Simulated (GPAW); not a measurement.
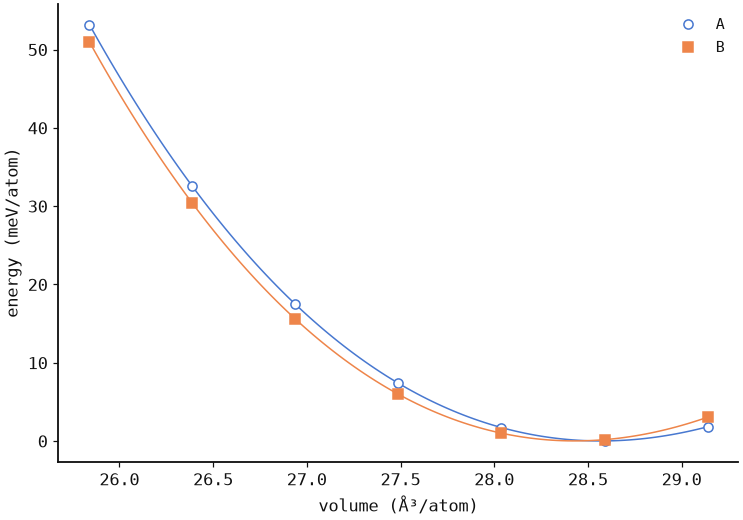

The figure compares two calculations of the energy against volume, each curve from its own zero. The first is for InAs, space group F-43m (No. 216).

The cell holds 2 atoms.

Calculation (GPAW 26.7.0): PAW DFT in plane waves, on a grid or in atomic orbitals, no spin polarisation; energies at scaled volumes of the given cell, shape and fractions fixed, counted from the fit's minimum, third-order Birch-Murnaghan fit. Level: r2SCAN.

- k mesh: 8×8×8
- occupations: Fermi–Dirac
- smearing width: 0.05 eV
- potentials: GPAW PAW data sets (gpaw data 1.2.1)
- wave cutoff: 600 eV
- program settings: basis pw

In the second, the level changes from r2SCAN to mBEEF. The second calculation uses k mesh 6×6×6.

### Which of A and B is the second calculation, and what did the change do?

A. The equilibrium volume rises from 28.43 to 28.57 Å³/atom (+0.5 %) and the bulk modulus falls from 57.5 to 53.4 GPa (−7.1 %).

For both, limits of the calculation: the fit and the printed pressures may not fully agree, or the minimum may lie near the end of the range.

V0 and the bulk modulus come from third-order Birch–Murnaghan fits.

Wall-clock times with 2 atoms in the input: mBEEF equation of state, 88 s on one thread of AMD EPYC 9R45 (Zen 5); r2SCAN equation of state, 13 min on one thread of Intel Xeon Platinum 8175M (Skylake/Cascade Lake). Each time covers all that its run computed. The hosts were shared, so the times are rough.
